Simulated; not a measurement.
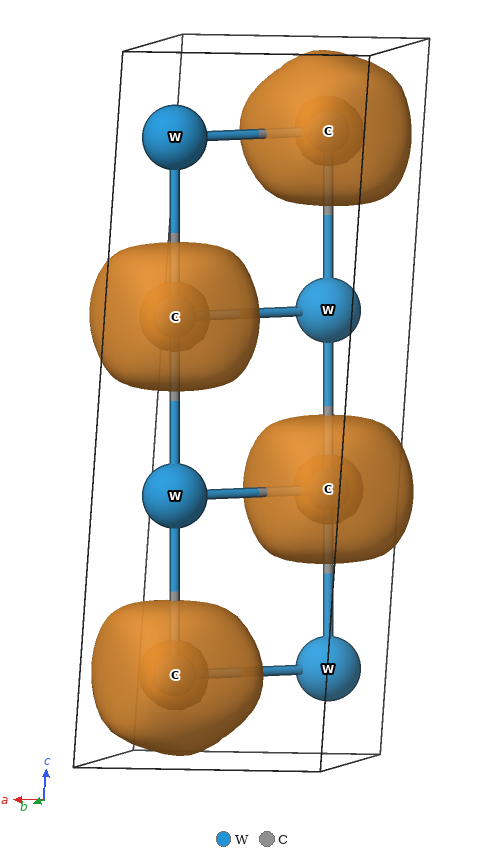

*WC. Isosurface of the electron localisation function at 0.55 (orange), seen at an oblique angle. Core shells and regions of very low density are left out. Sticks mark near contacts.*

Space group P2₁/m; a cell that goes back to a database of computed crystals (as listed there, or changed since), not necessarily the ambient phase; not relaxed (largest force 0.7 eV/Å).

Theory: DFT PBEsol, scalar-relativistic, plane waves, PAW.

In a PAW calculation such maps are meaningful between the atoms, not at the nuclei.

**Describe the localisation domains.**

At this value the surface marks out four regions wrapped around C (the valence shell of each), counted in one cell of 8 atoms. Regions shared between cells count once.

Values along some short contacts:
W–C (2.17 Å): the ELF peaks at about 0.75 in the valence shell of C, 0.7 Å from its nucleus, and is about 0.25 at the midpoint. W–W (2.82 Å): the ELF is about 0.40 at the midpoint.

**Does the calculation give a band gap?**

It is metallic or semimetallic at this level of theory: no gap opens.

The PBEsol single point behind this (8 atoms in its input) took 87 s of wall time on 2 threads of Arm Neoverse V2, with a peak memory of 1.6 GiB. The command was `dft run input.yaml --threads 2 --pin off --max-ram 5120MiB --backend cpu --events-out ev --progress --plain --runs-dir out`. The host was shared, so the time is rough. The program was a development build.
